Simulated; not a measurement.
Here is a crystal structure:

```
Cu Se
1.0
     5.84000    0.00000    0.00000
     0.00000    5.84000    0.00000
     0.00000    0.00000    5.84000
Cu Se
8 4
Cartesian
  1.4600 1.4600 1.4600
  2.9200 0.0000 0.0000
  1.4600 4.3800 4.3800
  2.9200 2.9200 2.9200
  4.3800 1.4600 4.3800
  0.0000 0.0000 2.9200
  4.3800 4.3800 1.4600
  0.0000 2.9200 0.0000
  0.0000 0.0000 0.0000
  0.0000 2.9200 2.9200
  2.9200 0.0000 2.9200
  2.9200 2.9200 0.0000
```

Characterise the structure given above.

Answer. The material is Cu2Se. The structure has F-43m (No. 216) symmetry and a face-centred cubic lattice. Atoms per cell: 12 (8 Cu, 4 Se). Se is surrounded by ten Cu at 2.53 to 2.92 Å. Some metal-metal contacts may not be counted. The bonds build a three-dimensional framework.

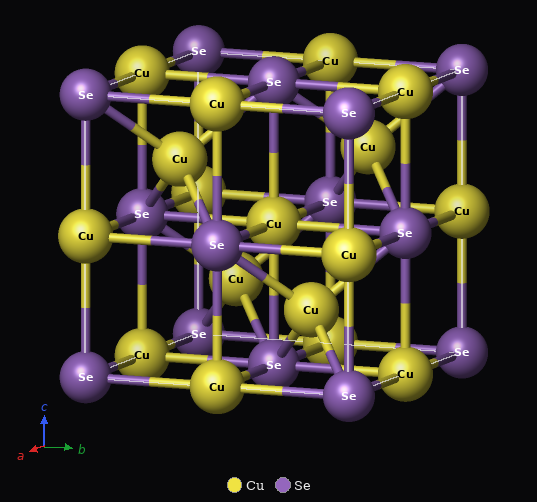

Drawn in the ball-and-stick manner and seen slightly off an axis. The frame is the conventional unit cell; atoms at its boundary are shown with their periodic copies. Colours: copper yellow, selenium purple.

Source of the structure: a structure as deposited in the Crystallography Open Database. Earlier steps of the study may have refined or changed the cell and positions. It was run through an electronic-structure code as a DFT input.

Run time: a run of the calculation behind this (3 atoms in its input) took 27 s (wall time) on one thread (processor not recorded). The program was a development build.
